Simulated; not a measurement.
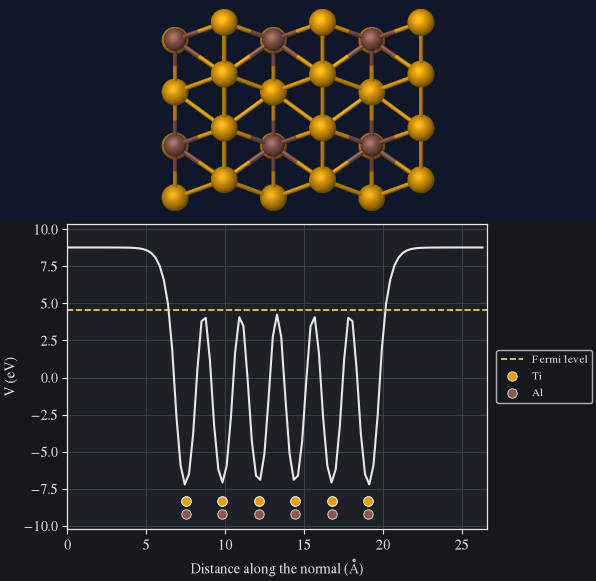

Plane-averaged electrostatic potential energy of an electron across the slab; circles at the bottom mark the heights of the atoms. The structure is drawn too.

System: a (001) slab cut from Ti₃Al (P6_3/mmc), unrelaxed, ended by Ti₃Al planes, 24 atoms in the cell.

```
Ti Al
1.0
     5.74694    0.00000    0.00000
    -2.87347    4.97700    0.00000
     0.00000    0.00000   26.57782
Ti Al
18 6
Cartesian
  -1.4061 4.1298 7.5000
  0.0000 1.6944 7.5000
  1.4061 4.1298 7.5000
  2.8735 3.2826 9.8156
  1.4674 0.8472 9.8156
  4.2795 0.8472 9.8156
  -1.4061 4.1298 12.1311
  0.0000 1.6944 12.1311
  1.4061 4.1298 12.1311
  2.8735 3.2826 14.4467
  1.4674 0.8472 14.4467
  4.2795 0.8472 14.4467
  -1.4061 4.1298 16.7623
  0.0000 1.6944 16.7623
  1.4061 4.1298 16.7623
  2.8735 3.2826 19.0778
  1.4674 0.8472 19.0778
  4.2795 0.8472 19.0778
  2.8735 1.6590 7.5000
  0.0000 3.3180 9.8156
  2.8735 1.6590 12.1311
  0.0000 3.3180 14.4467
  2.8735 1.6590 16.7623
  0.0000 3.3180 19.0778
```

Level of theory: DFT r2SCAN, scalar-relativistic, plane waves, PAW, no spin polarisation, 6×6×1 k mesh, 500 eV cutoff.

Read off the work function of each face.

Answer. The work function is 4.22 eV, the same on both faces. The two vacuum levels agree, so the slab has no net dipole along its normal.

How thick are slab and vacuum?

Answer. The outermost atoms are 11.6 Å apart, which leaves 15.0 Å of vacuum in a cell 26.6 Å high.

The atoms aren't at rest in this cell (largest force 0.4 eV/Å), so the relaxed material can differ.

Cost: the r2SCAN single point behind this (24 atoms in its input) took 34 s on 4 threads of Intel Xeon 6975P-C (Granite Rapids), with a peak memory of 4 GiB. Command: `dft run input.yaml --threads 4 --pin off --max-ram 10240MiB --backend cpu --events-out ev --progress --plain --runs-dir out`. The host was shared, so the time is rough. The program was a development build.
